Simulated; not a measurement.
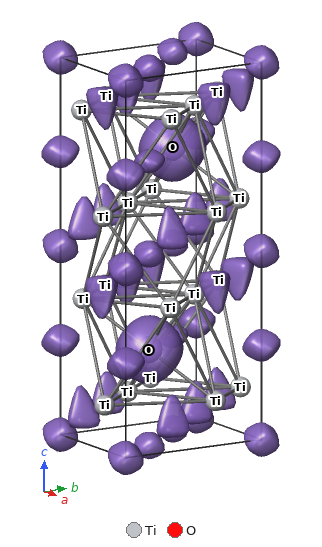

*Ti$_{6}$O. Isosurface of the electron localisation function at 0.65 (purple), seen slightly off an axis. Core shells and regions of very low density are left out. Sticks mark near contacts.*

Space group P-31c; a cell that goes back to a database of computed crystals (as listed there, or changed since), not necessarily the ambient phase; computed without spin polarisation.

Computed with DFT, PBE, plane-wave PAW, default files, scalar-relativistic.

Core electrons are frozen (PAW), and the valence fields are smoothed inside the atomic spheres.

```
Ti O
1.0
     5.10530    0.00000    0.00000
    -2.55265    4.42132    0.00000
     0.00000    0.00000    9.45492
Ti O
12 2
Direct
  0.66819 0.66380 0.38118
  0.33181 0.99561 0.88118
  0.66380 0.99561 0.61882
  0.66380 0.66819 0.88118
  0.33620 0.33181 0.11882
  0.99561 0.33181 0.38118
  0.33620 0.00439 0.38118
  0.66819 0.00439 0.11882
  0.00439 0.33620 0.88118
  0.33181 0.33620 0.61882
  0.00439 0.66819 0.61882
  0.99561 0.66380 0.11882
  0.66667 0.33333 0.25000
  0.33333 0.66667 0.75000
```

Where are the electrons localised?

Answer. The ELF exceeds this value in two regions wrapped around O (the valence shell of each) and 22 pockets between the atoms, centred on no nucleus (multi-centre or interstitial), counted in one cell of 14 atoms. Any copies at cell faces, edges or corners count once. Along the contacts the grid gives the following. Ti–O (2.09 Å): the ELF peaks at about 0.80 in the valence shell of O, 0.6 Å from its nucleus, and is about 0.10 at the midpoint: no shared electron pair shows on this line. Ti–Ti (2.81 Å): the ELF is about 0.20 at the midpoint; no localised pair shows between them.

Does the calculation make it a metal, or give it a gap?

Answer. It has no gap at the Fermi level in this calculation; for some compounds with open d or f shells that is a failure of the functional, or of the magnetic order tried, and not a property.

Run time: the run behind this (14 atoms in its input) needed 29 s (wall time) on one thread of Intel Xeon 6975P-C (Granite Rapids). Launch command: `dft run input.yaml --threads 1 --pin off --max-ram 2560MiB --backend cpu --events-out ev --progress --plain --runs-dir out`. The host was shared, so the time is rough. The program was a development build.
